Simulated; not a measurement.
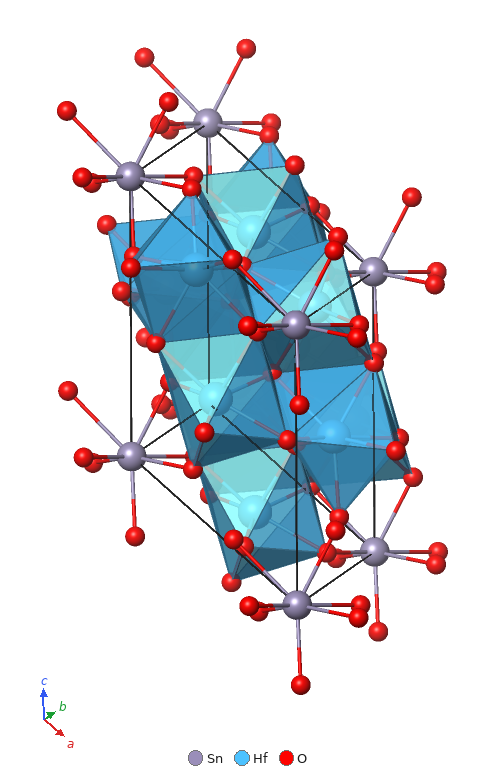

Polyhedral representation of a periodic structure, projected slightly off an axis. The box is the simulation cell; atoms on or close to its faces, edges and corners are drawn wherever they repeat. A few atoms beyond the faces are included.

Cell dimensions are a = 6.691 Å, b = 7.264 Å, c = 7.264 Å, α = 90.91°, β = 116.23°, γ = 116.23°.

Bonding distances used: Hf–O up to 2.62 Å, O–Sn up to 2.67 Å (cut-off distances).

The composition is Hf7SnO16.

Question: What lies around Sn?

Answer: Seven O at about 2.0 to 2.3 Å. Some metal-metal contacts may not be counted.

Question: To which atoms is each Hf bonded?

Answer: Each Hf has seven O at about 2.0 to 2.3 Å. Some metal-metal contacts may not be counted.

Question: How do the bonded atoms link up through the crystal?

Answer: The bonds build a three-dimensional framework.

The cell started as a structure listed in the Materials Project, repeated into a supercell with a point defect put in. The atoms were relaxed in a fixed cell with DFT PBEsol, scalar-relativistic, plane waves, PAW.

Run time: the PBEsol relaxation behind this (24 atoms in its input) took 34 s of wall time on 8 threads of Arm Neoverse V1, with a peak memory of 1.3 GiB. The command was `dft run input.yaml --threads 8 --pin off --max-ram 16384MiB --backend cpu --events-out ev --progress --plain --runs-dir out`. The host was shared, and the program was a development build.
